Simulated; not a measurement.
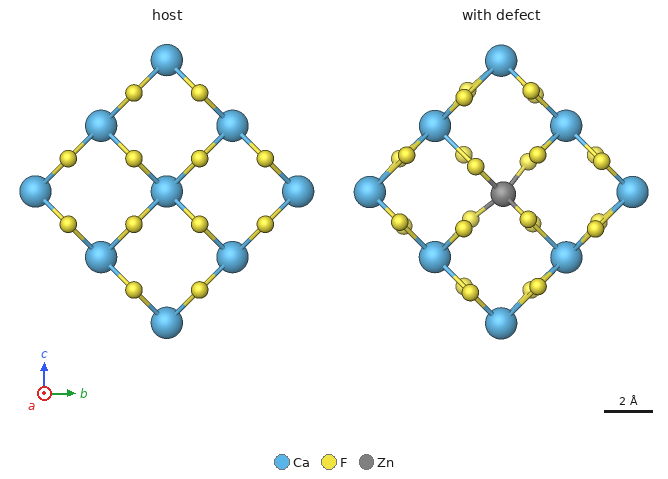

Left: perfect CaF2. Right: the same region with one point defect, after relaxing the atoms in a supercell of 24 sites. A ball-and-stick model of the atoms within 6.0 Å of one point, in a slice 4.2 Å thick across the line of sight, seen along the a axis.

Method: DFT PBE, scalar-relativistic, plane waves, PAW. Settings: plane-wave cutoff 420 eV; k-point mesh 2 × 2 × 2; occupations gaussian; smearing width 0.01 eV; collinear spin. The cell is small and the k-mesh coarse, so the numbers are rough. A uniform background neutralises the charged cell. The axes drawn are those of the host's conventional cell.

Question: Which defect is it?

Answer: A calcium atom is replaced by zinc.

The charge state of the cell is +1.

Question: What does the relaxation do around it?

Answer: In the host the Ca atom has 8 F at 2.39 Å; the Zn atom ends with 5 F at 2.01 to 2.14 Å. Of the host's atoms, a fluorine atom moves furthest from its site, by 0.58 Å. The Zn atom itself moves 0.20 Å from where it was put.

Wall time of the runs with 24 atoms in the input, where recorded: PBE single point, 4.6 s on 4 threads of Intel Xeon Platinum 8259CL (Skylake/Cascade Lake); PBE relaxation, 4.9 min on 4 threads of Arm Neoverse V2. The times give a sense of scale, and aren't a controlled comparison. The machines were shared with other jobs. The program was a development build.
